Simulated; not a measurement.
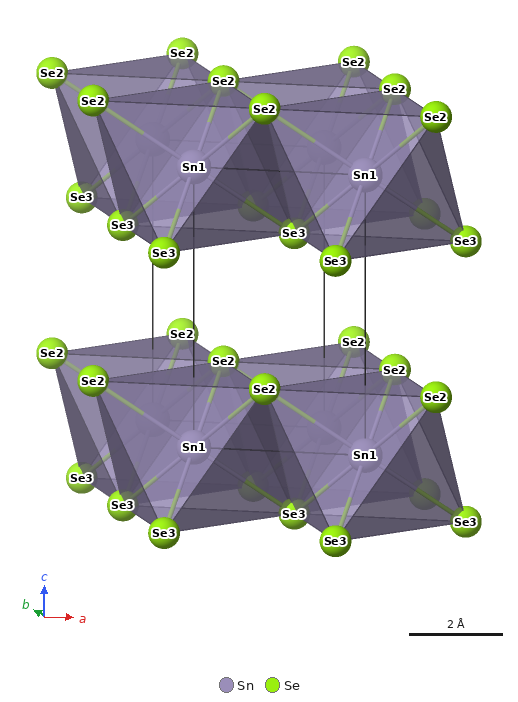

The structure (polyhedral view of the cell of the calculation, seen slightly off an axis; polyhedra are completed across the faces of the cell; atoms are numbered from 1 in the order of the input). An atom can appear more than once, as a periodic image.

**SnSe2: one change and its effect**

System: SnSe2 (3 atoms in the cell).
Method of run 1: DFT PBE, scalar-relativistic, plane waves, PAW, no spin polarisation.

The structure derives from an entry of the Crystallography Open Database. Text and figures count atoms from 1; the logs count them from 0 in places.

**Input, run 1**
```yaml
crystal:
  lattice:
    - [3.8681637633, 0.0, 0.0]
    - [-1.9340818816, 3.349928085, 0.0]
    - [0.0, 0.0, 6.137]
  atoms:
    - { symbol: Sn, position: [0.0, 0.0, 0.0] }
    - { symbol: Se, position: [0.3333333333, 0.6666666667, 0.25] }
    - { symbol: Se, position: [0.6666666667, 0.3333333333, 0.75] }
basis:
  ecutwfc: 420
kpoints:
  mp_grid: { grid: [12, 12, 6] }
hamiltonian:
  xc: pbe
scf:
  occupations: { method: gaussian, width: 0.05 }
output:
  forces: true
  stress: true
  eigenvalues: true
```

Launched with:
```bash
dft run input.yaml --threads 1 --pin off --max-ram 2560MiB --backend cpu --events-out ev --progress --plain --runs-dir out
```

Hardware: 1 thread of Arm Neoverse V2, 24 GiB of memory available, shared host.

**Output, shortened to warnings, some set-up lines, iterations and results (run 1)**
```
Basis set: ecut = 420 eV, 1581 PW (Γ), exchange–correlation on 54×54×90 points (8 copies of the dense FFT grid, shifted against one another)
Symmetry: 12 space group operations
k-points: 100 of 864
Initial density: superposition of atomic densities (neutral atoms: chi_scale 0, normalization atom), corrected by the library's trained network
[...]
SCF iter   1: F=—  HF=-16963.336402 eV  |F-HF|=—  |Δ(HF+E_count)|=         —  Δρ=1.59e-3  dr2=3.42e-3  ethr=1.77e-3  ⟨swp⟩=6.5  Hψ=12444  notcnv=0
SCF iter   2: F=—  HF=-16963.335170 eV  |F-HF|=—  |Δ(HF+E_count)|=   1.23e-3  Δρ=7.17e-4  dr2=2.62e-4  ethr=7.43e-6  ⟨swp⟩=2.9  Hψ=5884  notcnv=0  defer=10
SCF iter   3: F=—  HF=-16963.335265 eV  |F-HF|=—  |Δ(HF+E_count)|=   9.43e-5  Δρ=3.31e-4  dr2=4.71e-5  ethr=5.69e-7  ⟨swp⟩=2.0  Hψ=5000  notcnv=0
SCF iter   4: F=—  HF=-16963.335300 eV  |F-HF|=—  |Δ(HF+E_count)|=   3.55e-5  Δρ=1.02e-4  dr2=5.17e-6  ethr=1.02e-7  ⟨swp⟩=2.0  Hψ=3500  notcnv=0
SCF iter   5: F=—  HF=-16963.335306 eV  |F-HF|=—  |Δ(HF+E_count)|=   6.08e-6  Δρ=1.89e-5  dr2=2.71e-7  ethr=1.12e-8  ⟨swp⟩=2.0  Hψ=3500  notcnv=0
SCF iter   6: F=-16963.335307 eV  HF=-16963.335307 eV  |F-HF|=2.24e-8  |Δ(HF+E_count)|=   3.41e-7  Δρ=6.11e-6  dr2=3.95e-8  ethr=2.17e-10  ⟨swp⟩=5.7  Hψ=11795  notcnv=0
SCF 1 converged in 6 iterations: F = -16963.335307 eV  dr2 = 3.95e-8
SCF converged after 6 iterations
Free energy (F): -16963.335307 eV
Harris-Foulkes:  -16963.335307 eV  (|F-HF|=2.24e-8)
Internal energy: -16963.335307 eV  (E = F + TS)
E sigma→0 (E₀):  -16963.335307 eV
Fermi energy:    8.092984 eV
--- Per-component energies (eV) ---
  E_band       = -875.041662
  E_kinetic    = 425.023563
  E_local      = -6147.124315  (includes V_loc(G=0)·N_el)
  E_nonlocal   = -1222.439284
  E_hartree    = 3142.852976
  E_xc         = -589.812771
  E_vxc        = -291.301493  (∫ρ·V_xc dr)
  E_paw        = -7963.772747  (= ΣΔE_a)
  E_vpaw       = 75.096837  (= ΣTr[D̂ρ^β])
  E_aug_tail   = -0.001220  (compensation charges beyond the density's cutoff)
  E_ewald      = -4608.061508
  E_smearing   = -0.000000  (= −TS)
  E_closure    = -0.000000  (closes the sum)
  Σ components = -16963.335307   (vs F -16963.335307, Δ=0.00e0)
--- Forces (eV/Å), atoms counted from 1 ---
  atom   1  Sn     0.00000000     0.00000000     0.00000000
  atom   2  Se    -0.00000000     0.00000000     0.51341895
  atom   3  Se     0.00000000    -0.00000000    -0.51341895
  max |Σ_I F_I| component: 4.63e-18 eV/Å
--- Stress (GPa, compression-positive) ---
        2.254947      -0.000000      -0.000000
       -0.000000       2.254947       0.000000
       -0.000000       0.000000       4.417887
  P = ⅓ Tr σ = 2.9759 GPa (29.759 kbar)
```

Run 2 used a changed input.

**The two runs side by side**

```tsv
quantity	run 1	run 2
outcome	converged	converged
free energy per atom (eV)	−5654.4451	−5654.4155
gap on the mesh (eV)	0.62	0.50
pressure (GPa)	2.98	5.20
volume per atom (Å³)	26.51	25.71
largest force (eV/Å)	0.513	0.938
SCF iterations	6	6
irreducible k-points	100	100
plane waves at Γ	1581	1519
wall time (shared host)	8.8 s	8 s
```

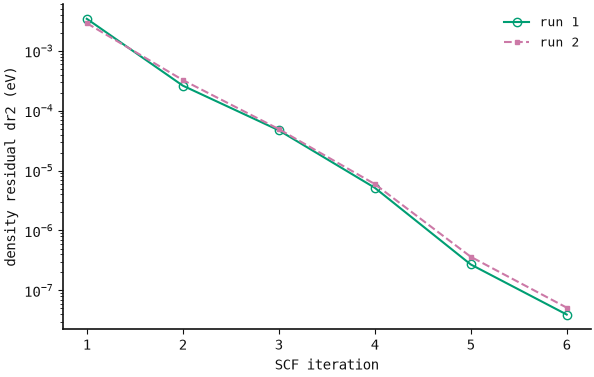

Convergence of the two runs: density residual dr2 against the SCF iteration. Run 1 takes 6 iterations in all, and run 2 takes 6.

What was changed in the input?

The change (lines with − go, lines with + come):
```diff
-    - [0.0, 0.0, 6.137]
+    - [0.0, 0.0, 5.95289]
```

With the same functional and potentials, run 2 lies 29.6 meV per atom higher. The gap on the mesh goes from 0.62 to 0.50 eV. The pressure goes from 2.98 to 5.20 GPa. The largest force goes from 0.513 to 0.938 eV/Å. The volume per atom goes from 26.51 to 25.71 Å³. The number of SCF iterations is the same. The plane waves at Γ go from 1581 to 1519.

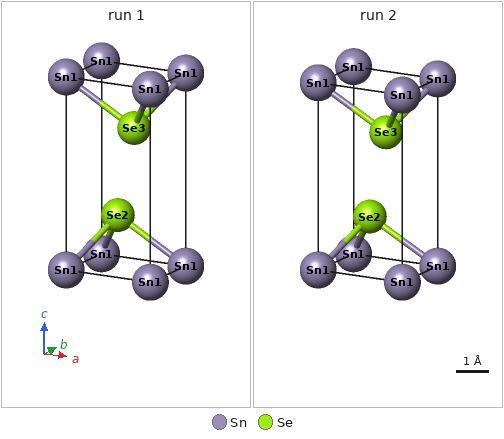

The two input geometries at one scale (ball-and-stick view of the cell of the calculation, seen slightly off an axis). The atoms keep their places relative to the cell (all moves are under 0.005 Å). The volume changes by −3.0 %, with a = b stay at 3.868 Å, c 6.137 → 5.953 Å (−3.0 %). Among the contacts that change: Sn1–Se2 2.710 → 2.684 Å.

**Output, shortened to warnings, some set-up lines, iterations and results (run 2)**
```
Basis set: ecut = 420 eV, 1519 PW (Γ), exchange–correlation on 54×54×80 points (8 copies of the dense FFT grid, shifted against one another)
Symmetry: 12 space group operations
k-points: 100 of 864
Initial density: superposition of atomic densities (neutral atoms: chi_scale 0, normalization atom), corrected by the library's trained network
[...]
SCF iter   1: F=—  HF=-16963.247658 eV  |F-HF|=—  |Δ(HF+E_count)|=         —  Δρ=1.66e-3  dr2=2.89e-3  ethr=1.77e-3  ⟨swp⟩=6.5  Hψ=12487  notcnv=0
SCF iter   2: F=—  HF=-16963.246372 eV  |F-HF|=—  |Δ(HF+E_count)|=   1.29e-3  Δρ=7.75e-4  dr2=3.25e-4  ethr=6.28e-6  ⟨swp⟩=2.3  Hψ=5687  notcnv=0  defer=16
SCF iter   3: F=—  HF=-16963.246452 eV  |F-HF|=—  |Δ(HF+E_count)|=   7.99e-5  Δρ=3.25e-4  dr2=4.93e-5  ethr=7.06e-7  ⟨swp⟩=2.0  Hψ=5000  notcnv=0
SCF iter   4: F=—  HF=-16963.246452 eV  |F-HF|=—  |Δ(HF+E_count)|=   7.09e-8  Δρ=1.05e-4  dr2=5.96e-6  ethr=1.07e-7  ⟨swp⟩=2.0  Hψ=3510  notcnv=0
SCF iter   5: F=—  HF=-16963.246458 eV  |F-HF|=—  |Δ(HF+E_count)|=   5.62e-6  Δρ=2.11e-5  dr2=3.64e-7  ethr=1.29e-8  ⟨swp⟩=2.0  Hψ=3503  notcnv=0
SCF iter   6: F=-16963.246458 eV  HF=-16963.246458 eV  |F-HF|=3.52e-8  |Δ(HF+E_count)|=   3.91e-7  Δρ=7.03e-6  dr2=5.15e-8  ethr=2.17e-10  ⟨swp⟩=5.8  Hψ=11969  notcnv=0
SCF 1 converged in 6 iterations: F = -16963.246458 eV  dr2 = 5.15e-8
SCF converged after 6 iterations
Free energy (F): -16963.246458 eV
Harris-Foulkes:  -16963.246458 eV  (|F-HF|=3.52e-8)
Internal energy: -16963.246458 eV  (E = F + TS)
E sigma→0 (E₀):  -16963.246458 eV
Fermi energy:    8.650457 eV
--- Per-component energies (eV) ---
  E_band       = -856.781612
  E_kinetic    = 426.497915
  E_local      = -6044.666953  (includes V_loc(G=0)·N_el)
  E_nonlocal   = -1222.512741
  E_hartree    = 3100.432702
  E_xc         = -590.427553
  E_vxc        = -292.144569  (∫ρ·V_xc dr)
  E_paw        = -7963.779717  (= ΣΔE_a)
  E_vpaw       = 75.182444  (= ΣTr[D̂ρ^β])
  E_aug_tail   = -0.001220  (compensation charges beyond the density's cutoff)
  E_ewald      = -4668.788891
  E_smearing   = -0.000000  (= −TS)
  E_closure    = 0.000000  (closes the sum)
  Σ components = -16963.246458   (vs F -16963.246458, Δ=0.00e0)
--- Forces (eV/Å), atoms counted from 1 ---
  atom   1  Sn     0.00000000    -0.00000000    -0.00000000
  atom   2  Se     0.00000000     0.00000000     0.93764879
  atom   3  Se    -0.00000000    -0.00000000    -0.93764879
  max |Σ_I F_I| component: 3.33e-16 eV/Å
--- Stress (GPa, compression-positive) ---
        4.031347       0.000000      -0.000000
       -0.000000       4.031347       0.000000
       -0.000000       0.000000       7.546488
  P = ⅓ Tr σ = 5.2031 GPa (52.031 kbar)
```
